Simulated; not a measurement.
## Single-point calculation of TiPbO3 (part 2 of 2)

The same run, continued: TiPbO3 (slab, 15 atoms in the cell); DFT PBE, scalar-relativistic, plane waves, PAW, no spin polarisation; cutoff 420 eV, 7×7×1 k-mesh, Gaussian smearing of 0.05 eV. The structure derives from an entry of the Crystallography Open Database. It belongs to a series of runs on one base structure; here: (0 0 1) slab cut from the bulk.

Geometry of the input (Å; fractional positions):
```
3.8394  0.0000  0.0000
0.0000  3.8394  0.0000
0.0000  0.0000  28.4060
O  0.5000  0.5000  0.2640
Ti 0.5000  0.5000  0.3253
O  0.5000  0.0000  0.3440
O  0.0000  0.5000  0.3440
Pb 0.0000  0.0000  0.3995
O  0.5000  0.5000  0.4323
Ti 0.5000  0.5000  0.4935
O  0.5000  0.0000  0.5122
O  0.0000  0.5000  0.5122
Pb 0.0000  0.0000  0.5677
O  0.5000  0.5000  0.6005
Ti 0.5000  0.5000  0.6618
O  0.5000  0.0000  0.6805
O  0.0000  0.5000  0.6805
Pb 0.0000  0.0000  0.7360
```

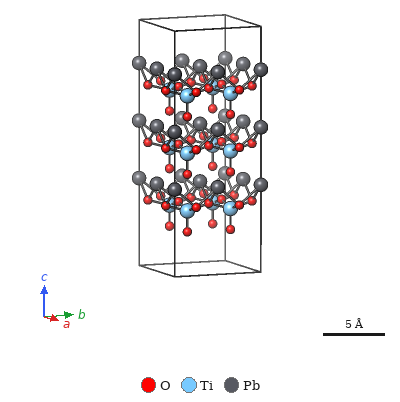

Figure 1. The input geometry (ball-and-stick view of the 2 × 2 repeat of the cell, with the vacuum cut short, seen slightly off an axis). An atom can appear more than once, as a periodic image.

What the program printed, continued:
```
SCF iter   1: F=—  HF=-48334.164254 eV  |F-HF|=—  |Δ(HF+E_count)|=         —  Δρ=1.20e-2  dr2=1.51e1  ethr=1.77e-3  p=0.496 e·Å  D=2.14e-1 V/Å  ΔV_dip=-6.09 eV  dr2_dipole=1.38e1  V_vac-E_F(+/−)=3.47/9.56 eV  ⟨swp⟩=7.7  Hψ=3750  notcnv=0  defer=10
efield: sawtooth ramp at fractional position 0.9800 (placed from the atoms, in the widest stretch of the axis that holds none; the zero of the levels goes with the place), width 0.0400; the density the first Hamiltonian is built on has a dipole p = 0.496 e·Å; the dipole correction subtracts the counter field D = 2.14e-1 V/Å, which shifts the + side's vacuum level by -6.09 eV against the − side's; the planar-averaged density in the ramp window peaks in size at 5.9e-5 e/Å³
preconditioner: auto → LDOS  [metal: Δε(μ)=0.028 eV  Ē_g=12.387 eV  σ=0.050 eV  W_gap=0.29  n_scr=72 (ndim 8)  ℏωp=18.9 eV  f_vac=0.463  D(μ)=5.46/eV (n_scr^D=12)  β→1.0]
SCF iter   2: F=—  HF=-48334.186088 eV  |F-HF|=—  |Δ(HF+E_count)|=   2.18e-2  Δρ=2.52e-2  dr2=5.62e0  ethr=1.77e-3  p=0.558 e·Å  D=2.41e-1 V/Å  ΔV_dip=-6.85 eV  dr2_dipole=5.17e-1  V_vac-E_F(+/−)=2.89/9.74 eV  ⟨swp⟩=3.0  Hψ=1286  notcnv=0  defer=92
SCF iter   3: F=—  HF=-48333.983444 eV  |F-HF|=—  |Δ(HF+E_count)|=   2.03e-1  Δρ=2.36e-2  dr2=2.68e1  ethr=1.77e-3  p=0.597 e·Å  D=2.58e-1 V/Å  ΔV_dip=-7.33 eV  dr2_dipole=2.29e1  V_vac-E_F(+/−)=2.46/9.79 eV  ⟨swp⟩=2.3  Hψ=994  notcnv=0  defer=74  recentre
SCF iter   4: F=—  HF=-48334.046017 eV  |F-HF|=—  |Δ(HF+E_count)|=   6.26e-2  Δρ=1.44e-2  dr2=2.08e0  ethr=1.77e-3  p=0.549 e·Å  D=2.37e-1 V/Å  ΔV_dip=-6.74 eV  dr2_dipole=7.99e-1  V_vac-E_F(+/−)=2.97/9.71 eV  ⟨swp⟩=2.2  Hψ=874  notcnv=0  defer=75
SCF iter   5: F=—  HF=-48333.943034 eV  |F-HF|=—  |Δ(HF+E_count)|=   1.03e-1  Δρ=7.08e-3  dr2=1.36e0  ethr=1.58e-3  p=0.538 e·Å  D=2.33e-1 V/Å  ΔV_dip=-6.61 eV  dr2_dipole=1.10e0  V_vac-E_F(+/−)=3.10/9.71 eV  ⟨swp⟩=2.1  Hψ=1001  notcnv=0  defer=65
SCF iter   6: F=—  HF=-48333.886923 eV  |F-HF|=—  |Δ(HF+E_count)|=   5.61e-2  Δρ=4.75e-3  dr2=1.16e0  ethr=1.03e-3  p=0.557 e·Å  D=2.41e-1 V/Å  ΔV_dip=-6.84 eV  dr2_dipole=1.07e0  V_vac-E_F(+/−)=2.89/9.73 eV  ⟨swp⟩=2.0  Hψ=815  notcnv=0  defer=63
SCF iter   7: F=—  HF=-48333.855409 eV  |F-HF|=—  |Δ(HF+E_count)|=   3.15e-2  Δρ=5.98e-3  dr2=1.97e0  ethr=8.81e-4  p=0.591 e·Å  D=2.55e-1 V/Å  ΔV_dip=-7.26 eV  dr2_dipole=1.72e0  V_vac-E_F(+/−)=2.53/9.78 eV  ⟨swp⟩=2.3  Hψ=808  notcnv=0  defer=64
SCF iter   8: F=—  HF=-48333.853500 eV  |F-HF|=—  |Δ(HF+E_count)|=   1.91e-3  Δρ=4.76e-3  dr2=1.18e0  ethr=8.81e-4  p=0.592 e·Å  D=2.56e-1 V/Å  ΔV_dip=-7.27 eV  dr2_dipole=9.99e-1  V_vac-E_F(+/−)=2.52/9.79 eV  ⟨swp⟩=1.2  Hψ=903  notcnv=0  defer=60
SCF iter   9: F=—  HF=-48333.851347 eV  |F-HF|=—  |Δ(HF+E_count)|=   2.15e-3  Δρ=3.29e-3  dr2=4.15e-1  ethr=8.81e-4  p=0.591 e·Å  D=2.56e-1 V/Å  ΔV_dip=-7.26 eV  dr2_dipole=3.11e-1  V_vac-E_F(+/−)=2.53/9.79 eV  ⟨swp⟩=1.0  Hψ=744  notcnv=0  defer=60
SCF iter  10: F=—  HF=-48333.849666 eV  |F-HF|=—  |Δ(HF+E_count)|=   1.68e-3  Δρ=2.22e-3  dr2=1.05e-1  ethr=3.15e-4  p=0.590 e·Å  D=2.55e-1 V/Å  ΔV_dip=-7.25 eV  dr2_dipole=5.03e-2  V_vac-E_F(+/−)=2.54/9.79 eV  ⟨swp⟩=1.0  Hψ=725  notcnv=0  defer=71
SCF iter  11: F=—  HF=-48333.848608 eV  |F-HF|=—  |Δ(HF+E_count)|=   1.06e-3  Δρ=2.25e-3  dr2=2.03e-1  ethr=7.93e-5  p=0.594 e·Å  D=2.57e-1 V/Å  ΔV_dip=-7.29 eV  dr2_dipole=1.57e-1  V_vac-E_F(+/−)=2.50/9.79 eV  ⟨swp⟩=1.0  Hψ=725  notcnv=0  defer=71  recentre
SCF iter  12: F=—  HF=-48333.848672 eV  |F-HF|=—  |Δ(HF+E_count)|=   6.31e-5  Δρ=2.38e-3  dr2=2.72e-1  ethr=7.93e-5  p=0.594 e·Å  D=2.57e-1 V/Å  ΔV_dip=-7.30 eV  dr2_dipole=2.24e-1  V_vac-E_F(+/−)=2.50/9.80 eV  ⟨swp⟩=1.0  Hψ=746  notcnv=0  defer=71
SCF iter  13: F=—  HF=-48333.847115 eV  |F-HF|=—  |Δ(HF+E_count)|=   1.56e-3  Δρ=6.33e-4  dr2=1.21e-2  ethr=7.93e-5  p=0.597 e·Å  D=2.58e-1 V/Å  ΔV_dip=-7.33 eV  dr2_dipole=1.06e-2  V_vac-E_F(+/−)=2.47/9.80 eV  ⟨swp⟩=1.1  Hψ=726  notcnv=0  defer=71
SCF iter  14: F=—  HF=-48333.847138 eV  |F-HF|=—  |Δ(HF+E_count)|=   2.30e-5  Δρ=3.54e-4  dr2=2.52e-3  ethr=9.18e-6  p=0.596 e·Å  D=2.57e-1 V/Å  ΔV_dip=-7.31 eV  dr2_dipole=1.93e-3  V_vac-E_F(+/−)=2.48/9.80 eV  ⟨swp⟩=1.6  Hψ=731  notcnv=0  defer=71
SCF iter  15: F=—  HF=-48333.847171 eV  |F-HF|=—  |Δ(HF+E_count)|=   3.28e-5  Δρ=1.45e-4  dr2=3.27e-4  ethr=1.91e-6  p=0.594 e·Å  D=2.57e-1 V/Å  ΔV_dip=-7.29 eV  dr2_dipole=3.10e-5  V_vac-E_F(+/−)=2.50/9.79 eV  ⟨swp⟩=1.7  Hψ=748  notcnv=0  defer=71
SCF iter  16: F=—  HF=-48333.847194 eV  |F-HF|=—  |Δ(HF+E_count)|=   2.27e-5  Δρ=1.05e-4  dr2=9.42e-5  ethr=2.48e-7  p=0.594 e·Å  D=2.57e-1 V/Å  ΔV_dip=-7.29 eV  dr2_dipole=2.18e-5  V_vac-E_F(+/−)=2.50/9.79 eV  ⟨swp⟩=2.1  Hψ=969  notcnv=0  defer=71
SCF iter  17: F=—  HF=-48333.847000 eV  |F-HF|=—  |Δ(HF+E_count)|=   1.93e-4  Δρ=4.57e-5  dr2=1.44e-5  ethr=7.13e-8  p=0.594 e·Å  D=2.57e-1 V/Å  ΔV_dip=-7.29 eV  dr2_dipole=1.56e-7  V_vac-E_F(+/−)=2.50/9.79 eV  ⟨swp⟩=2.0  Hψ=962  notcnv=0  defer=71
SCF iter  18: F=—  HF=-48333.847001 eV  |F-HF|=—  |Δ(HF+E_count)|=   4.38e-7  Δρ=1.95e-5  dr2=1.43e-5  ethr=1.09e-8  p=0.594 e·Å  D=2.57e-1 V/Å  ΔV_dip=-7.29 eV  dr2_dipole=8.55e-6  V_vac-E_F(+/−)=2.50/9.79 eV  ⟨swp⟩=2.3  Hψ=1015  notcnv=0  defer=71
SCF iter  19: F=—  HF=-48333.847001 eV  |F-HF|=—  |Δ(HF+E_count)|=   2.17e-7  Δρ=9.93e-6  dr2=4.23e-6  ethr=1.08e-8  p=0.594 e·Å  D=2.56e-1 V/Å  ΔV_dip=-7.29 eV  dr2_dipole=2.22e-6  V_vac-E_F(+/−)=2.51/9.79 eV  ⟨swp⟩=1.9  Hψ=810  notcnv=0  defer=71
SCF iter  20: F=—  HF=-48333.847001 eV  |F-HF|=—  |Δ(HF+E_count)|=   2.24e-7  Δρ=6.52e-6  dr2=9.86e-7  ethr=3.20e-9  p=0.593 e·Å  D=2.56e-1 V/Å  ΔV_dip=-7.29 eV  dr2_dipole=3.30e-7  V_vac-E_F(+/−)=2.51/9.79 eV  ⟨swp⟩=1.1  Hψ=726  notcnv=0  defer=71
SCF iter  21: F=—  HF=-48333.847002 eV  |F-HF|=—  |Δ(HF+E_count)|=   1.97e-7  Δρ=5.66e-6  dr2=2.01e-7  ethr=7.47e-10  p=0.593 e·Å  D=2.56e-1 V/Å  ΔV_dip=-7.28 eV  dr2_dipole=1.79e-8  V_vac-E_F(+/−)=2.51/9.79 eV  ⟨swp⟩=1.9  Hψ=885  notcnv=0  defer=71
SCF iter  22: F=—  HF=-48333.847002 eV  |F-HF|=—  |Δ(HF+E_count)|=   1.67e-7  Δρ=4.63e-6  dr2=1.46e-7  ethr=7.58e-11  p=0.593 e·Å  D=2.56e-1 V/Å  ΔV_dip=-7.28 eV  dr2_dipole=2.39e-8  V_vac-E_F(+/−)=2.51/9.79 eV  ⟨swp⟩=20.7  Hψ=7086  notcnv=0
SCF iter  23: F=-48333.847002 eV  HF=-48333.847002 eV  |F-HF|=4.28e-8  |Δ(HF+E_count)|=   9.46e-8  Δρ=3.27e-6  dr2=8.88e-8  ethr=7.58e-11  p=0.593 e·Å  D=2.56e-1 V/Å  ΔV_dip=-7.28 eV  dr2_dipole=3.57e-8  V_vac-E_F(+/−)=2.51/9.79 eV  ⟨swp⟩=10.4  Hψ=6217  notcnv=0
SCF 1 converged in 23 iterations: F = -48333.847002 eV  dr2 = 8.88e-8
  greatest PAW one-centre occupation: 0.999 electrons in one spin orbital (limit 2), on the Ti atom at site 6 (counted from 0), in its partial waves of l = 0
WARN: The output density's exchange-correlation potential varies sharply where the density is thin. Do not read a vacuum level from v_tot or v_xc, or from such a field of the output density. On a cell that repeats whose density bears no net charge and no dipole along the vacuum's axis use v_es (v_loc + v_h of the components); under efield.dipole_correction with no amplitude use v_es + v_field, which holds any external_charges[].barrier, or the levels of the report's work_function block, which leave it out; under a non-zero efield.amplitude the vacuum is tilted and has no level; on a cell that repeats and bears such a dipole with no correction it is tilted too, and efield.dipole_correction with no amplitude gives each side of its ramp a level where efield: is served; in a cell that repeats whose density bears a net charge (total_charge, or a fill off its count) it is curved and has none; of a slab under crystal.periodic whose density bears no net charge use v_es, which has a level on each side, short of where the two are joined; of another it falls or rises all the way out and has none; of a slab beside external_charges read slab_vacuum_level instead, which it has where they leave it neutral. The grid or the basis barely resolves most such structure, and the values can differ between equally converged runs; as a rule a tighter scf.convergence.dr2_threshold does not remove it. Where the density itself ripples (under the LDA too) a higher basis.ecutwfc lessens it. The files hold the spikes' plane waves up to the density's cutoff. Files: v_tot_of_output_density and the like, and their columns of v_z.tsv (output.write_potential); v_xc_of_output_density and the like, and their columns of v_comp_z.tsv (output.write_potential_components). Measured: with its Gaussian average of σ = 0.25 Å subtracted twice, the exchange-correlation potential is over 0.1 eV at 136 of the grid points where the equally averaged density (valence and model cores) is under 1e-3 e/Å³, and 1.19 eV at the most among them, at an averaged density of 9.2e-4 e/Å³. The input density's (outcome.potential() and, of a run that writes arrays, v_tot and v_xc) is over 0.1 eV, so measured, at 621 points of its own thin density, 1.21 eV at the most. See output.write_potential in the manual, Limitations
SCF converged after 23 iterations
Free energy (F): -48333.847002 eV
Harris-Foulkes:  -48333.847002 eV  (|F-HF|=4.28e-8)
Internal energy: -48333.827179 eV  (E = F + TS)
E sigma→0 (E₀):  -48333.837090 eV
Entropy (-TS):   -0.019823 eV (-1.322 meV/atom)
Fermi energy:    1.674618 eV
Dipole field:    D = 0.256274 V/Å  (p = 0.593024 e·Å, saw-weighted, corrected)
Work function:   Φ+ = 2.5088 eV   Φ− = 9.7885 eV
Levels:          The Fermi level and band energies are counted from a zero that moves with the ramp; work functions are not
--- Per-component energies (eV) ---
  E_band       = -1760.416919
  E_kinetic    = 3246.447881
  E_local      = -135123.618707  (includes V_loc(G=0)·N_el)
  E_nonlocal   = 1495.409208
  E_hartree    = 66031.318530
  E_xc         = -1619.043362
  E_vxc        = -1609.990801  (∫ρ·V_xc dr)
  E_paw        = -35769.519355  (= ΣΔE_a)
  E_vpaw       = -1818.115135  (= ΣTr[D̂ρ^β])
  E_aug_tail   = 0.022387  (compensation charges beyond the density's cutoff)
  E_efield     = 0.075988  (sawtooth field / dipole correction)
  E_vefield    = -13.185318  (∫n·V_field dr)
  E_ewald      = 53405.080250
  E_smearing   = -0.019823  (= −TS)
  E_closure    = -0.000000  (closes the sum)
  Σ components = -48333.847002   (vs F -48333.847002, Δ=0.00e0)
--- Forces (eV/Å), atoms counted from 1 ---
  atom   1  O      0.00000000     0.00000000     1.80253561
  atom   2  Ti    -0.00000000     0.00000000    -2.92850118
  atom   3  O      0.00000000     0.00000000     0.91016752
  atom   4  O      0.00000000     0.00000000     0.91016752
  atom   5  Pb    -0.00000000     0.00000000    -1.11286719
  atom   6  O      0.00000000     0.00000000     1.09013187
  atom   7  Ti     0.00000000     0.00000000    -1.19767771
  atom   8  O      0.00000000     0.00000000     0.52152308
  atom   9  O      0.00000000     0.00000000     0.52152308
  atom  10  Pb     0.00000000     0.00000000    -0.85352363
  atom  11  O     -0.00000000     0.00000000     1.01892542
  atom  12  Ti     0.00000000     0.00000000    -1.44010518
  atom  13  O      0.00000000     0.00000000     0.31578696
  atom  14  O      0.00000000     0.00000000     0.31578696
  atom  15  Pb    -0.00000000     0.00000000     0.12622769
  max |Σ_I F_I| component: 1.01e-4 eV/Å
--- Band table (eV; the first three rows and the last of 10) ---
  k-point 0: bands = ["-56.8458", "-55.5865", "-53.7087", "-33.2602", "-33.1034", "-33.1034", "-31.9869", "-31.8446", "-31.8446", "-30.0497", "-30.0116", "-30.0116", "-18.3195", "-17.5318", "-17.0772", "-16.5398", "-16.3513", "-16.3329", "-16.3329", "-16.2933", "-16.2264", "-16.0520", "-15.6915", "-15.2244", "-15.0648", "-15.0648", "-15.0413", "-15.0339", "-14.8711", "-14.7895", "-13.7837", "-13.7837", "-13.7577", "-13.7530", "-13.4738", "-12.8827", "-8.0527", "-6.5328", "-5.1606", "-4.3282", "-4.3282", "-3.1921", "-3.1921", "-2.9827", "-2.6360", "-2.5787", "-2.3540", "-2.3540", "-1.7890", "-1.7890", "-1.6402", "-1.6402", "-1.4674", "-1.3331", "-1.2429", "-1.0022", "-1.0022", "-0.3095", "-0.3095", "0.0570", "0.1493", "0.8084", "0.8084", "1.1316", "1.7020", "1.7020", "1.7223", "1.9184", "2.9930", "3.7367", "3.7367", "3.9754", "4.2454", "4.5337", "4.8103", "4.9913", "4.9913", "5.0107", "5.0398", "5.0398", "5.5221"]
  k-point 1: bands = ["-56.8455", "-55.5862", "-53.7083", "-33.2594", "-33.1169", "-33.1029", "-31.9861", "-31.8579", "-31.8441", "-30.0497", "-30.0247", "-30.0111", "-18.2487", "-17.5367", "-17.0010", "-16.5390", "-16.3567", "-16.3321", "-16.3093", "-16.2998", "-16.2288", "-16.0211", "-15.6192", "-15.2238", "-15.0804", "-15.0636", "-15.0496", "-15.0022", "-14.8725", "-14.7532", "-13.7974", "-13.7825", "-13.7660", "-13.7208", "-13.4394", "-12.8787", "-7.9707", "-6.5659", "-5.2086", "-4.4851", "-4.2581", "-3.4133", "-3.1227", "-3.1094", "-2.7157", "-2.5402", "-2.4035", "-2.1393", "-2.0170", "-1.9450", "-1.8283", "-1.6992", "-1.5834", "-1.2820", "-1.1889", "-1.0491", "-0.7688", "-0.5277", "-0.4968", "0.0066", "0.1804", "0.5940", "0.8012", "1.1527", "1.5766", "1.6826", "1.9738", "2.2022", "3.1225", "3.2482", "3.6965", "3.7620", "4.2716", "4.5407", "4.6694", "4.8462", "5.0209", "5.0823", "5.1391", "5.2266", "5.7789"]
  k-point 2: bands = ["-56.8448", "-55.5854", "-53.7076", "-33.2575", "-33.1471", "-33.1017", "-31.9842", "-31.8877", "-31.8429", "-30.0599", "-30.0437", "-30.0099", "-18.0939", "-17.5398", "-16.8232", "-16.5497", "-16.3583", "-16.3304", "-16.3144", "-16.2386", "-16.2215", "-15.9807", "-15.4515", "-15.2357", "-15.0857", "-15.0685", "-15.0608", "-14.9412", "-14.8613", "-14.6952", "-13.8012", "-13.7847", "-13.7797", "-13.6549", "-13.3872", "-12.8695", "-7.7583", "-6.6408", "-5.3100", "-4.7321", "-4.0518", "-3.7118", "-3.4072", "-3.0254", "-2.9226", "-2.6582", "-2.5603", "-2.3353", "-2.2840", "-2.0050", "-1.9594", "-1.8070", "-1.5567", "-1.5061", "-1.2634", "-1.1517", "-0.8022", "-0.6823", "-0.3492", "-0.2249", "0.0945", "0.1182", "0.8575", "1.1118", "1.6027", "1.6702", "1.7492", "2.4575", "2.8761", "3.4124", "3.7171", "3.8305", "4.2236", "4.6704", "4.8559", "5.0054", "5.0936", "5.3179", "5.4934", "5.5086", "5.5213"]
  k-point 9: bands = ["-56.8425", "-55.5832", "-53.7052", "-33.2512", "-33.1683", "-33.1683", "-31.9779", "-31.9087", "-31.9086", "-30.0793", "-30.0789", "-30.0396", "-17.6327", "-17.5970", "-16.6236", "-16.3653", "-16.3201", "-16.3022", "-16.2857", "-16.2534", "-15.9400", "-15.9061", "-15.3320", "-15.0233", "-15.0139", "-14.9623", "-14.9589", "-14.9280", "-14.6560", "-14.6290", "-13.7408", "-13.7314", "-13.6790", "-13.3489", "-13.3185", "-12.8484", "-7.8900", "-6.6561", "-5.2993", "-4.9562", "-4.3500", "-4.2704", "-3.8713", "-3.7681", "-3.5470", "-3.0836", "-3.0095", "-2.7853", "-2.6786", "-2.4175", "-2.3360", "-2.3115", "-1.9192", "-1.4410", "-1.4195", "-1.2678", "-1.0667", "-0.9983", "-0.5039", "-0.2471", "-0.1728", "0.3427", "1.0107", "1.4932", "1.4935", "1.6915", "2.0568", "2.3526", "2.9048", "3.0764", "3.0765", "3.2854", "4.1180", "4.2911", "4.3275", "5.1837", "5.4066", "5.6663", "5.8225", "5.8929", "6.1015"]
```

Key numbers:

- outcome: converged
- electrons treated: 132
- free energy: −48333.8470 eV
- work function, top face: 2.51 eV
- work function, bottom face: 9.79 eV
- Fermi energy: 1.675 eV
- gap on the k-point mesh: none (metallic)
- work function (upper face): 2.51 eV
- largest force (length of the vector): 2.929 eV/Å
- hardware: 4 threads of Intel Xeon @ 2.80GHz (Skylake/Cascade Lake), 24 GiB of memory available, shared host
- wall time: 19 s (CPU time 69 s)
- peak memory: 1.1 GiB

Warnings of the run: the exchange-correlation potential is rough where the density is thin. Spin–orbit coupling is left out, which matters for Pb.
